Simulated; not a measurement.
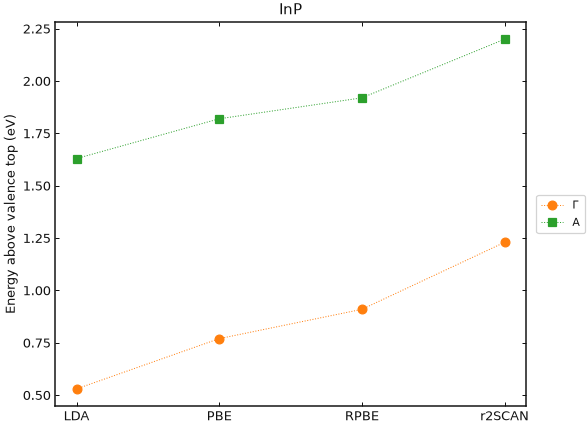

Lowest conduction level at each named k point, counted from the valence-band top at Γ, by several methods on one cell of wurtzite InP, space group P6_3mc, 4 atoms in the cell, volume scaled by a factor 0.98; a = 4.140 Å, c = 6.794 Å (hexagonal axes). All runs are without spin-orbit coupling and carry no moments.

**Does r2SCAN shift these levels rigidly from PBE?**

The shifts are +0.46 eV at Γ and +0.38 eV at A: a spread of 0.08 eV on a mean of 0.42 eV, so one shift describes them only roughly.

**How do the methods rank at Γ?**

From low to high: LDA 0.53, PBE 0.77, RPBE 0.91, r2SCAN 1.23 eV.

**Do the methods agree on which of these conduction levels is lowest?**

Yes: all put it at Γ.

```
method  program  Γ (eV)  A (eV)
   LDA  unnamed    0.53    1.63
   PBE  unnamed    0.77    1.82
  RPBE  unnamed    0.91    1.92
r2SCAN  unnamed    1.23    2.20
```

Settings. LDA: built-in PAW, 7×7×4 k mesh, 420 eV cutoff, Fermi-Dirac smearing of 0.05 eV. PBE: built-in PAW, 7×7×4 k mesh, 420 eV cutoff, Fermi-Dirac smearing of 0.05 eV. RPBE: built-in PAW, 7×7×4 k mesh, 420 eV cutoff, Fermi-Dirac smearing of 0.05 eV. r2SCAN: built-in PAW, 7×7×4 k mesh, 500 eV cutoff, Fermi-Dirac smearing of 0.05 eV.

These are four of the 6 methods that were run on this cell. Runs that lie over 0.07 eV from the median of the programs for their method weren't drawn. Spin-orbit coupling is left out, which matters for In. LDA, GGA and most meta-GGA functionals understate gaps. The usual form of InP is zincblende. LDA, RPBE and r2SCAN: the PAW data sets were made with another functional.

Wall times with 4 atoms in the input: RPBE single point, 2.6 s on 2 threads; LDA single point, 4.9 s on one thread; r2SCAN single point, 6.8 s on one thread; PBE single point, 10 s on one thread. They ran on Arm Neoverse V1 or Intel Xeon at 2.3 GHz. Launch command of the longest: `dft run input.yaml --threads 1 --pin off --max-ram 3584MiB --backend cpu --events-out ev --progress --plain --runs-dir out`. The times give a sense of scale, and aren't a controlled comparison. The hosts were shared with other jobs. The program was a development build.
